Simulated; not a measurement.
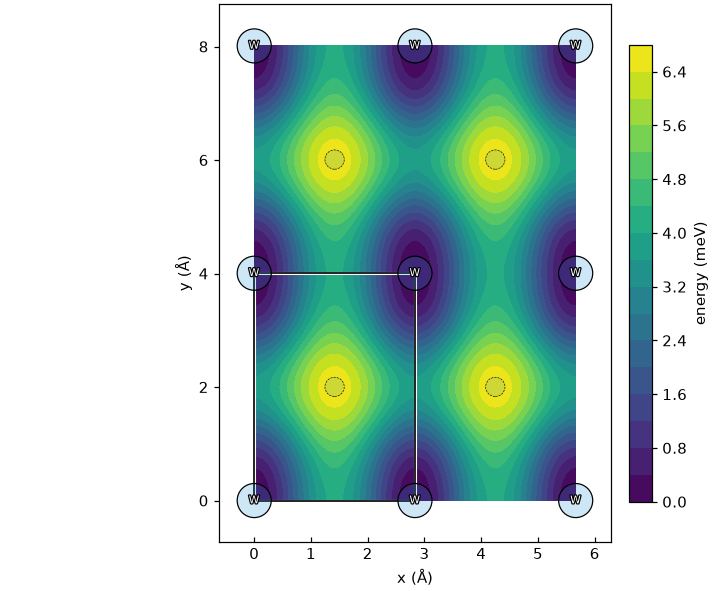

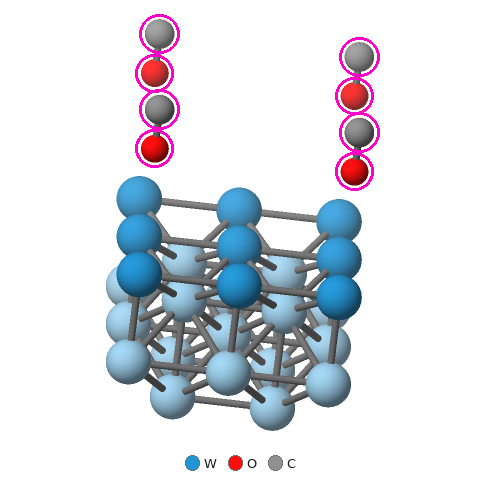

Energy landscape of CO on a W(110) slab cut from the Fm-3m phase, its upper half relaxed before the scan (16 atoms of substrate and one adsorbate in a 2 × 2 cell). CO (O end down) is moved over the surface cell at a fixed height above a rigid substrate; the origin of the map has the adsorbate above W13; the height is held at 3.70 Å. Places are given modulo a cell vector. The map is drawn in real space over the plane of the surface. Grid: 6 × 10 points; 24 points were computed and 36 follow by symmetry. Places are given in fractions of the 1 × 1 surface cell. All energies are given in meV relative to the lowest grid point. At a fixed height the lowest place need not be the adsorption site. The runs have no spin polarisation; a magnetic state may lie lower. Theory: DFT PBE+D3(BJ), scalar-relativistic, plane waves, PAW. Settings: cutoff 420 eV, k-mesh 5×4×1, gaussian smearing 0.1 eV, no spin polarisation.

The picture shows filled contours, labelled circles for the atoms of the top layer and small ones for the second layer, the outline of one cell of the 2 × 2 shown. Between grid points the surface is interpolated. The second picture is the structure at the lowest point; rings mark the moved atoms.

Summarise what can be read from the map.

Answer. The lowest grid point is at the top site over a surface W atom, (0/6, 0/10) of the cell vectors. It is the only kind of minimum in the scanned range. The highest grid point, a fourfold hollow over a second-layer W atom, (3/6, 5/10) of the cell vectors, lies 6.69 meV above the lowest. On the interpolated surface the easiest way out of the lowest well to its copy in the next cell or period passes a barrier of about 3.7 meV.

The input of one point:

```yaml
crystal:
  lattice:
    - [5.6644156871, 0.0, 0.0]
    - [0.0, 8.0106934876, 0.0]
    - [0.0, 0.0, 23.1293120026]
  atoms:
    - { symbol: W, position: [0.25, 0.25, 0.1729407256] }
    - { symbol: W, position: [0.25, 0.75, 0.1729407256] }
    - { symbol: W, position: [0.75, 0.25, 0.1729407256] }
    - { symbol: W, position: [0.75, 0.75, 0.1729407256] }
    - { symbol: W, position: [0.0, 0.0, 0.2341662355] }
    - { symbol: W, position: [0.0, 0.5, 0.2341662355] }
    - { symbol: W, position: [0.5, 0.0, 0.2341662355] }
    - { symbol: W, position: [0.5, 0.5, 0.2341662355] }
    - { symbol: W, position: [0.25, 0.25, 0.2958933524] }
    - { symbol: W, position: [0.25, 0.75, 0.2958933524] }
    - { symbol: W, position: [0.75, 0.25, 0.2958933524] }
    - { symbol: W, position: [0.75, 0.75, 0.2958933524] }
    - { symbol: W, position: [0.0, 0.0, 0.3449870018] }
    - { symbol: W, position: [0.0, 0.5, 0.3449870018] }
    - { symbol: W, position: [0.5, 0.0, 0.3449870018] }
    - { symbol: W, position: [0.5, 0.5, 0.3449870018] }
    - { symbol: O, position: [0.0, 0.0, 0.504957173] }
    - { symbol: C, position: [0.0, 0.0, 0.5546776316] }
basis:
  ecutwfc: 420
kpoints:
  mp_grid: { grid: [5, 4, 1] }
hamiltonian:
  xc: pbe
  pseudopotentials: { kind: paw, paw: { folder: soft_1 } }
  dispersion: d3bj
scf:
  occupations: { method: gaussian, width: 0.1 }
output:
  forces: true
  eigenvalues: true
efield:
  axis: 3
  dipole_correction: true
  ramp_width: 0.04
```

The whole map (24 points run) took 14 min on 4 threads of Intel(R) Xeon(R) 6975P-C (Granite Rapids) (shared host).
